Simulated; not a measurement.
System: MgS, space group Fm-3m (No. 225).

Structure:
```
CELL_PARAMETERS angstrom
0.00000 2.61486 2.61486
2.61486 0.00000 2.61486
2.61486 2.61486 0.00000
ATOMIC_POSITIONS crystal
Mg 0.00000 0.00000 0.00000
S 0.50000 0.50000 0.50000
```

How it was computed, with an electronic-structure code: harmonic phonon frequencies at the irreducible points of a q mesh with atoms at rest in the given cell, q in fractions of the reciprocal cell vectors, no long-range term at q = 0, imaginary frequencies are negative, the first points where there are many; plane waves with PAW datasets. Level: PBE, no spin polarisation.

```json
{"setting": "wave cutoff", "value": "420 eV"}
{"setting": "k mesh", "value": "8×8×8"}
{"setting": "occupations", "value": "fixed"}
{"setting": "pressure", "value": "0 GPa"}
{"setting": "phonon method", "value": "linear response"}
{"setting": "q mesh", "value": "4×4×4"}
```

What does the calculation give for the phonon frequencies at several wave vectors (in fractions of the reciprocal vectors of the given cell)?

No frequency is imaginary, so the structure is stable to these displacements at the wave vectors computed. The highest mode among the wave vectors computed lies at 380.6 cm⁻¹, at (0 0 0.25) (at the zone centre itself the field of polar modes is left out).

| at | frequency (cm⁻¹) |
| --- | --- |
| (0 0 0) | 0.0 |
| (0 0 0) | 0.0 |
| (0 0 0) | 0.0 |
| (0 0 0) | 223.7 |
| (0 0 0) | 223.7 |
| (0 0 0) | 223.7 |
| (0 0 0.25) | 109.8 |
| (0 0 0.25) | 109.8 |
| (0 0 0.25) | 190.9 |
| (0 0 0.25) | 215.6 |
| (0 0 0.25) | 215.6 |
| (0 0 0.25) | 380.6 |
| (0 0 −0.5) | 168.9 |
| (0 0 −0.5) | 168.9 |
| (0 0 −0.5) | 192.5 |
| (0 0 −0.5) | 192.5 |
| (0 0 −0.5) | 290.5 |
| (0 0 −0.5) | 355.2 |
| (0 0.25 0.25) | 107.8 |
| (0 0.25 0.25) | 107.8 |
| (0 0.25 0.25) | 205.1 |
| (0 0.25 0.25) | 238.2 |
| (0 0.25 0.25) | 238.2 |
| (0 0.25 0.25) | 307.5 |
| (0 0.25 −0.5) | 148.0 |
| (0 0.25 −0.5) | 178.7 |
| (0 0.25 −0.5) | 220.3 |
| (0 0.25 −0.5) | 226.9 |
| (0 0.25 −0.5) | 261.3 |
| (0 0.25 −0.5) | 293.7 |
| (0 0.25 −0.25) | 155.1 |
| (0 0.25 −0.25) | 170.6 |
| (0 0.25 −0.25) | 190.1 |
| (0 0.25 −0.25) | 249.2 |
| (0 0.25 −0.25) | 256.6 |
| (0 0.25 −0.25) | 314.0 |
| (0 −0.5 −0.5) | 125.7 |
| (0 −0.5 −0.5) | 125.7 |
| (0 −0.5 −0.5) | 181.9 |
| (0 −0.5 −0.5) | 252.4 |
| (0 −0.5 −0.5) | 252.4 |
| (0 −0.5 −0.5) | 292.1 |
| (0.25 −0.5 −0.25) | 168.8 |
| (0.25 −0.5 −0.25) | 168.8 |
| (0.25 −0.5 −0.25) | 224.8 |
| (0.25 −0.5 −0.25) | 228.8 |
| (0.25 −0.5 −0.25) | 273.7 |
| (0.25 −0.5 −0.25) | 273.7 |

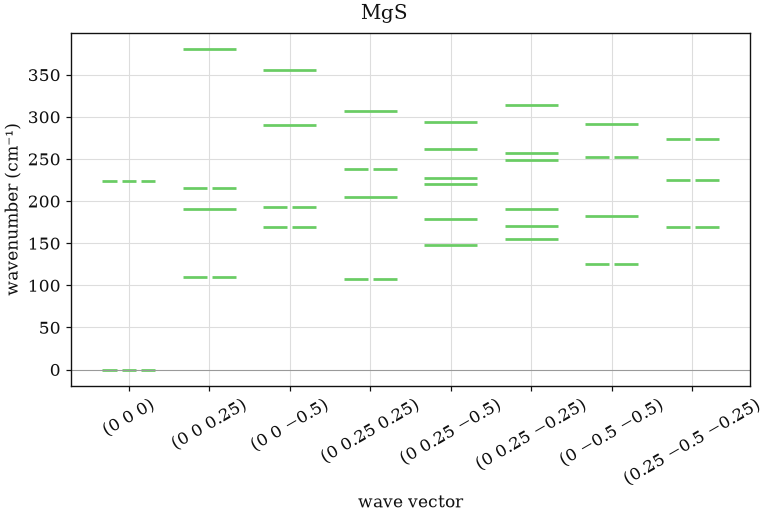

Imaginary frequencies are drawn as negative.

Run time: the PBE phonon run behind this took 99 s on one thread of Intel Xeon 6975P-C (Granite Rapids), with a peak memory of 0.83 GiB. Launch command: `dft run input.yaml --threads 1 --pin off --max-ram 2560MiB --backend cpu --events-out ev --progress --plain --runs-dir out`. The host was shared, so the time is rough. The program was a development build.
